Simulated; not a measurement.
Input

```
crystal:
  lattice:
    - [6.3732573681, 0.0, 0.0]
    - [-3.186628684, 5.5194027856, 0.0]
    - [0.0, 0.0, 21.0269070702]
  atoms:
    - { symbol: Be, position: [0.0, 0.0, 0.1902324477] }
    - { symbol: Be, position: [0.0, 0.5, 0.1902324477] }
    - { symbol: Be, position: [0.5, 0.0, 0.1902324477] }
    - { symbol: Be, position: [0.5, 0.5, 0.1902324477] }
    - { symbol: B, position: [0.3333333333, 0.1666666667, 0.2211674708] }
    - { symbol: B, position: [0.3333333333, 0.6666666667, 0.2211674708] }
    - { symbol: B, position: [0.8333333333, 0.1666666667, 0.2211674708] }
    - { symbol: B, position: [0.8333333333, 0.6666666667, 0.2211674708] }
    - { symbol: Be, position: [0.1666666667, 0.3333333333, 0.2521024939] }
    - { symbol: Be, position: [0.1666666667, 0.8333333333, 0.2521024939] }
    - { symbol: Be, position: [0.6666666667, 0.3333333333, 0.2521024939] }
    - { symbol: Be, position: [0.6666666667, 0.8333333333, 0.2521024939] }
    - { symbol: Be, position: [0.3333333333, 0.1666666667, 0.3197914217] }
    - { symbol: Be, position: [0.3333333333, 0.6666666667, 0.3197914217] }
    - { symbol: Be, position: [0.8333333333, 0.1666666667, 0.3197914217] }
    - { symbol: Be, position: [0.8333333333, 0.6666666667, 0.3197914217] }
    - { symbol: B, position: [0.1666666667, 0.3333333333, 0.3465370169] }
    - { symbol: B, position: [0.1666666667, 0.8333333333, 0.3465370169] }
    - { symbol: B, position: [0.6666666667, 0.3333333333, 0.3465370169] }
    - { symbol: B, position: [0.6666666667, 0.8333333333, 0.3465370169] }
    - { symbol: Be, position: [0.0, 0.0, 0.3674771113] }
    - { symbol: Be, position: [0.0, 0.5, 0.3674771113] }
    - { symbol: Be, position: [0.5, 0.0, 0.3674771113] }
    - { symbol: Be, position: [0.5, 0.5, 0.3674771113] }
basis:
  ecutwfc: 420
kpoints:
  mp_grid: { grid: [6, 6, 1] }
hamiltonian:
  xc: pbe
  dispersion: d3bj
scf:
  occupations: { method: gaussian, width: 0.1 }
output:
  forces: true
  eigenvalues: true
  write_density: true
  write_potential: true
  elf: true
  volumetric_format: npy
efield:
  axis: 3
  dipole_correction: true
  ramp_width: 0.04
```

Command:

```sh
dft run input.yaml --threads 1 --pin off --max-ram 3072MiB --backend cpu --events-out ev --progress --plain --runs-dir out
```

Not relaxed (largest force component 1.1 eV/Å).

Computed with an electronic-structure code, DFT PBE+D3(BJ), scalar-relativistic, plane waves, PAW.

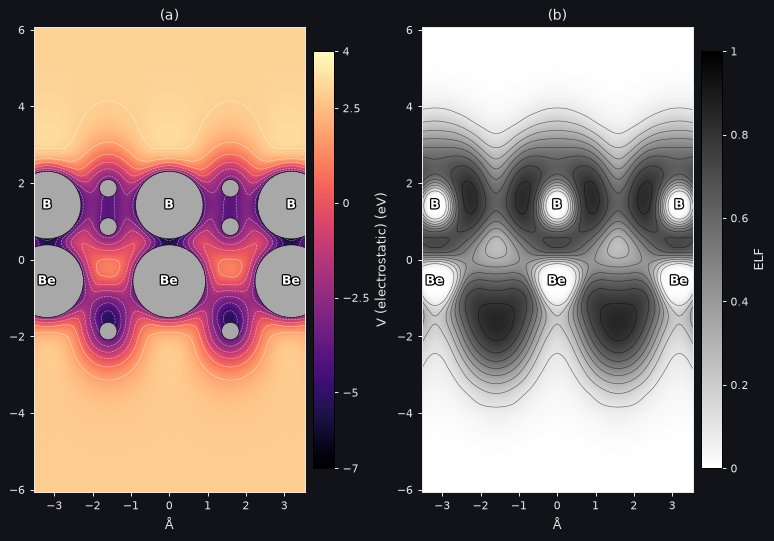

Be$_{2}$B (slab). (a) electrostatic potential (local pseudopotential plus Hartree) felt by an electron; (b) ELF on the (100) plane of the calculation cell, a cut from vacuum to vacuum. Grey discs cover the atomic cores in the potential map.

What does the map show?

Answer. The plane passes through Be and B nuclei.
Atoms just off the plane (Be, 0.9 Å away and B, 0.9 Å away) can leave unmarked features too.
Outside the cores the potential energy rises away from the atoms and is highest in the vacuum; its zero is arbitrary.

Does the calculation give a band gap?

Answer. It has no gap at the Fermi level in this calculation.

Run time: the PBE+D3(BJ) single point behind this (24 atoms in its input) needed 35 s on one thread of Arm Neoverse V2, with a peak memory of 0.78 GiB. The host was shared, and the program was a development build.
